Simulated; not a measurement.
Take the following structure.

```xyz
4
Lattice="4.3205 0.0000 0.0000 -2.1603 3.7417 0.0000 0.0000 0.0000 7.1330" Properties=species:S:1:pos:R:3 pbc="T T T"
Ga    2.1603    1.2472    3.5714
Ga    0.0000    2.4945    0.0049
Sb    2.1603    1.2472    6.2358
Sb    0.0000    2.4945    2.6693
```

Question: Say what kind of structure these coordinates give.

Answer: The compound is GaSb. The atoms follow space group P6_3mc (No. 186); the Bravais lattice is primitive hexagonal. It belongs to the family called wurtzite. It has 4 atoms to the cell (2 Ga, 2 Sb). Each Ga atom is coordinated by four Sb in a tetrahedral arrangement at 2.65 to 2.66 Å. Sb is linked to four Ga in a tetrahedral arrangement at 2.65 to 2.66 Å. The bonds build a three-dimensional framework.

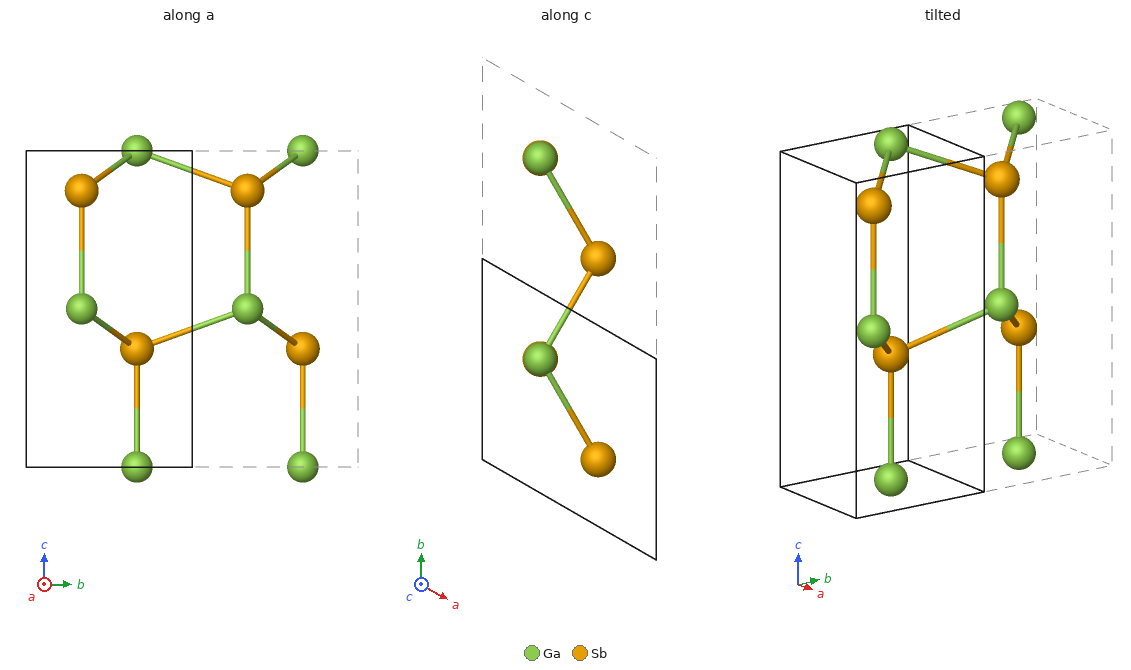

This ball-and-stick model is shown along the a axis, along the c axis and slightly off an axis. The drawing covers 1×2×1 cells, and the solid lines enclose one conventional unit cell. Colours: gallium green, antimony orange.

The initial geometry was a structure listed in the Materials Project. Earlier steps of the study, as a rule a relaxation of our own, may have changed the cell and positions, so they can lie some per cent off the listed ones. A calculation with the program used it as input.

A run of the PBEsol single point behind this (4 atoms in its input) took 2.6 s of wall time on 4 threads of Arm Neoverse V1, with a peak memory of 0.41 GiB. Launch command: `dft run input.yaml --threads 4 --pin off --max-ram 11264MiB --backend cpu --events-out ev --progress --plain --runs-dir out`. The host was shared, and the program was a development build.
